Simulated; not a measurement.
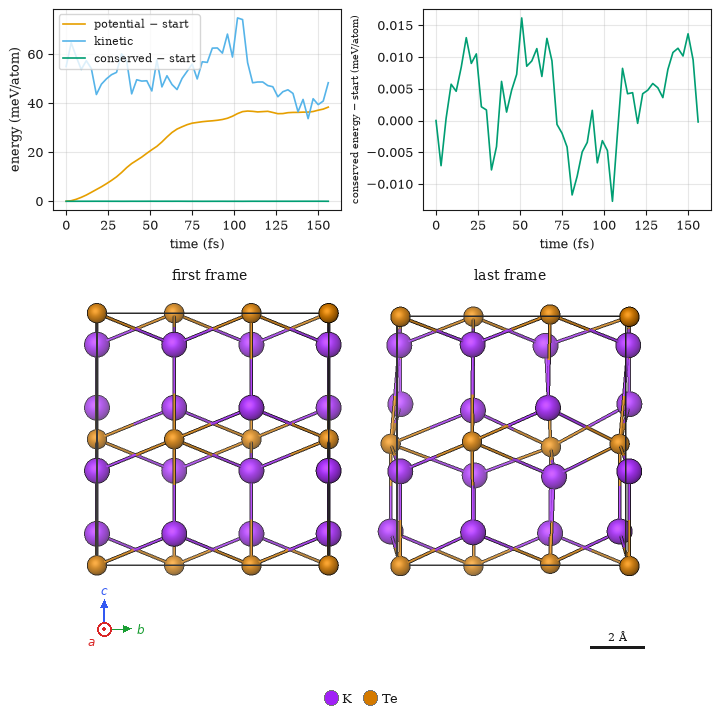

A Born-Oppenheimer molecular dynamics run of an 18-atom cell of K2Te (set up in Fm-3m), 156 fs long. A ball-and-stick model of the reduced simulation cell, seen along the a axis. Bonds to atoms that aren't drawn are left out. Lengths and directions refer to the drawn axes.

Level of theory: DFT PBE, scalar-relativistic, plane waves, PAW. Set-up: plane-wave cutoff 420 eV; k-point mesh 1 × 1 × 1; Fermi-Dirac smearing 0.0388 eV; volume 1.01 times that of the reference cell; Langevin thermostat and barostat (NPT); set temperature 450 K; time step 3 fs; friction 0.05 per fs; target pressure 2 GPa.

How well is the energy conserved, and can the run be trusted?

Answer. The conserved quantity stays between −0.013 and 0.016 meV per atom of its start. A straight-line fit has a slope that amounts to +0.0013 meV per atom over 156 fs (under 0.1 % of the mean kinetic energy), and the ripple about it is under 0.1 % of the kinetic energy's fluctuation. With a drift under 2 % and a ripple under 7 %, the integration is accurate. Over the second half the temperature averages 395 K (spread ±83 K). The potential energy in the second half lies on average 35.5 meV per atom above the first frame. The mean pressure there is 1.2 GPa. The volume ends −3.4 % from the start.

Timing: the PBE dynamics run behind this (18 atoms in its input) took 2.9 min of wall time on 4 threads of Arm Neoverse N1, with a peak memory of 0.81 GiB. Launch command: `dft run input.yaml --threads 4 --pin off --max-ram 5120MiB --backend cpu --events-out ev --progress --plain --runs-dir out`. The host was shared, so the time is rough. The program was a development build.
